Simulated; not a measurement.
The coordinates of a crystal:

```
CELL_PARAMETERS angstrom
3.69094 0.00000 0.00000
0.00000 3.69094 0.00000
0.00000 0.00000 5.59292
ATOMIC_POSITIONS crystal
Zr 0.00000 0.00000 0.00000
Zr 0.50000 0.50000 0.50000
O 0.00000 0.50000 0.17033
O 0.00000 0.50000 0.67033
O 0.50000 0.00000 0.32967
O 0.50000 0.00000 0.82967
```

> Interpret the file: composition, symmetry and coordination.

Its composition is ZrO2. Its lattice is primitive tetragonal, its space group P4_2/nmc (No. 137). Atoms per cell: 6 (2 Zr, 4 O). Counting atoms within bonding range gives coordination numbers of Zr 8 and O 4. Some metal-metal contacts may not be counted.

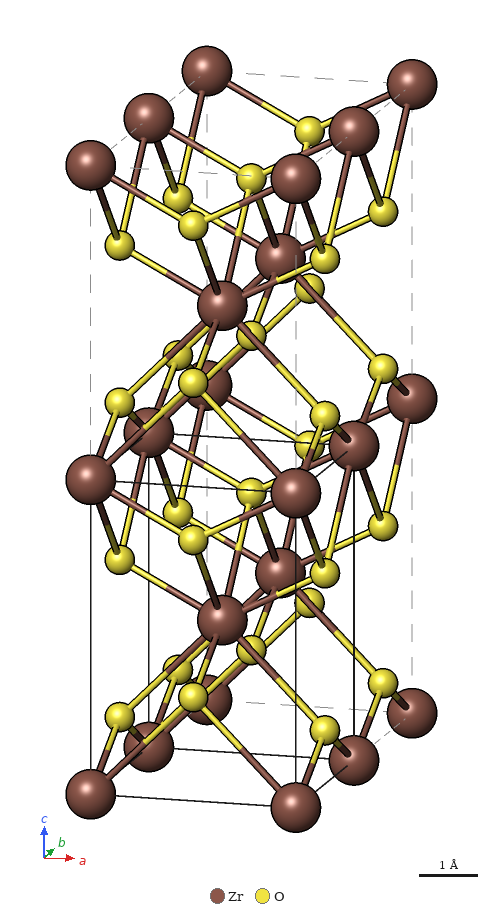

Shown here is a ball-and-stick view of the crystal, taken slightly off an axis. The solid frame is a single conventional unit cell within a 1×2×2 block. Colours: zirconium brown, oxygen yellow.

The initial geometry was a structure based on an entry of the Crystallography Open Database. It was relaxed at fixed volume with DFT PBE, scalar-relativistic, plane waves, PAW.

At this level of theory the run's own cell isn't at rest (stretched, at -11 GPa), so its distances can differ from those at equilibrium, the more so the softer the solid.

The PBE fixed-volume relaxation behind this (6 atoms in its input) needed 9.8 s of wall time on 4 threads of Arm Neoverse V2, with a peak memory of 0.42 GiB. The command was `dft run input.yaml --threads 4 --pin off --max-ram 7168MiB --backend cpu --events-out ev --progress --plain --runs-dir out`. The host was shared, and the program was a development build.
